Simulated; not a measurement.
SnS2 (space group P-3m1, No. 164). Coordinates: the geometry relaxed with DFT PBE, scalar-relativistic, plane waves, PAW.

```cif
data_structure
_symmetry_space_group_name_H-M 'P-3m1'
_symmetry_Int_Tables_number 164
_cell_length_a 3.7031
_cell_length_b 3.7031
_cell_length_c 6.8277
_cell_angle_alpha 90.000
_cell_angle_beta 90.000
_cell_angle_gamma 120.000
_cell_volume 81.08
loop_
_atom_site_label
_atom_site_type_symbol
_atom_site_symmetry_multiplicity
_atom_site_Wyckoff_symbol
_atom_site_fract_x
_atom_site_fract_y
_atom_site_fract_z
_atom_site_occupancy
Sn1 Sn 1 a 0.00000 0.00000 0.00000 1
S1 S 2 d 0.33333 0.66667 0.21645 1
```

Describe how the polyhedra about Sn are linked (bonds: S–Sn below 2.9 Å).

Sn: SnS6 octahedron, sharing edges with six neighbours.

They form layers of edge-sharing octahedra parallel to (001).

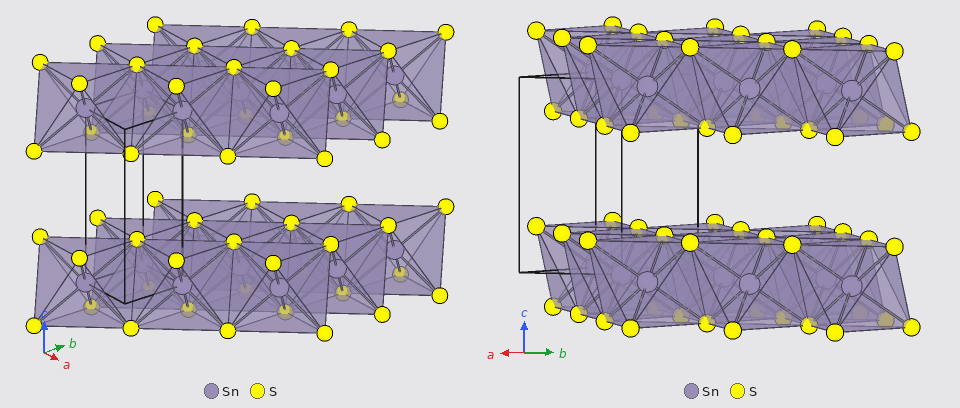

Polyhedra are drawn about Sn (bonds: S–Sn below 2.9 Å); other atoms are plain spheres. Two views of the same piece.

Cost: a run of the PBE cell relaxation behind this (3 atoms in its input) took 12 s of wall time on 4 threads of Arm Neoverse V1, with a peak memory of 0.42 GiB. The host was shared, and the program was a development build.
